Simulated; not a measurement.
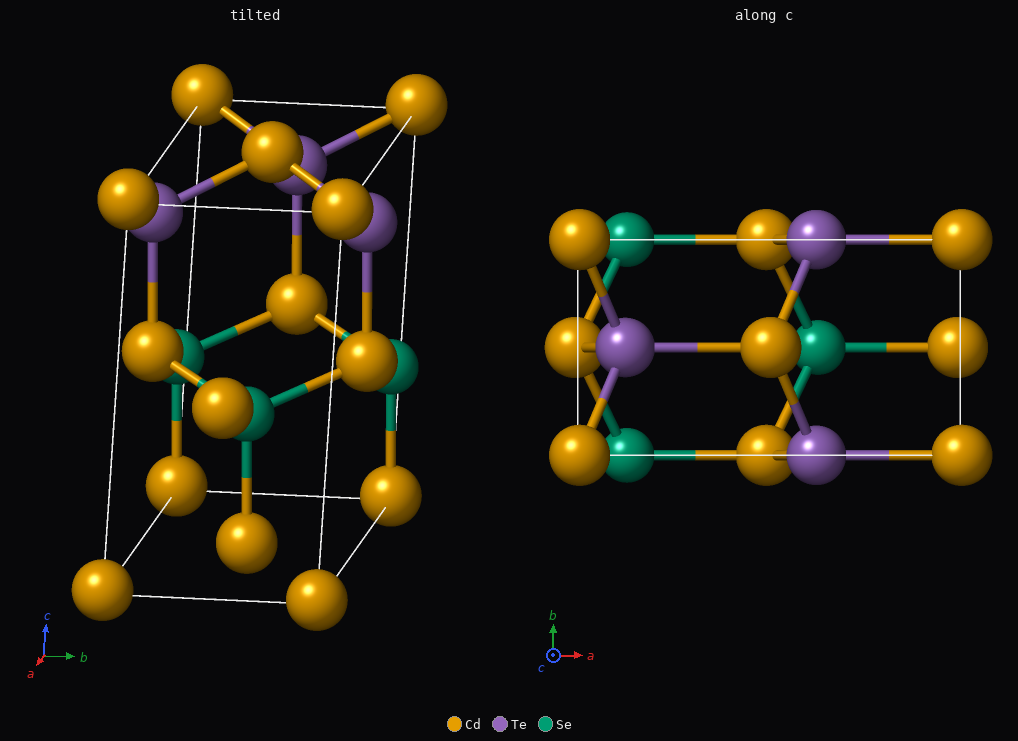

The figure gives a ball-and-stick picture of the atoms, viewed slightly off an axis and along the c axis. The wireframe shows the conventional unit cell.

The box has a = 7.968 Å, b = 4.185 Å, c = 7.574 Å, α = 90.00°, β = 111.43°, γ = 90.00°.

Bonds shown: Cd–Se up to 3.27 Å, Cd–Te up to 3.40 Å (cut-off distances).

Formula?

Answer. Cd₂TeSe. The cell holds 4 Cd, 2 Te, 2 Se, counting shared atoms by their share.

What kind of lattice is this?

Answer. Base-centred monoclinic.

What is Se bonded to?

Answer. Four Cd in a tetrahedral arrangement at about 2.6 to 2.7 Å.

What is the coordination of Te?

Answer. Each Te has four Cd in a distorted tetrahedral arrangement at about 2.7 to 2.8 Å.

How do the bonded atoms link up through the crystal?

Answer. The bonds build a three-dimensional framework.

The structure comes from a structure listed in the Materials Project. The cell was then strained or its atoms displaced on purpose. It was set up as input for a calculation with the program.

Time and hardware: the PBE single point behind this (4 atoms in its input) was stopped at its time limit after 2.6 min of wall time on one thread (processor not recorded). The command was `dft run input.yaml --threads 1 --pin off --max-ram 1331MiB --backend cpu --events-out ev --progress --plain --runs-dir out`. The program was a development build.
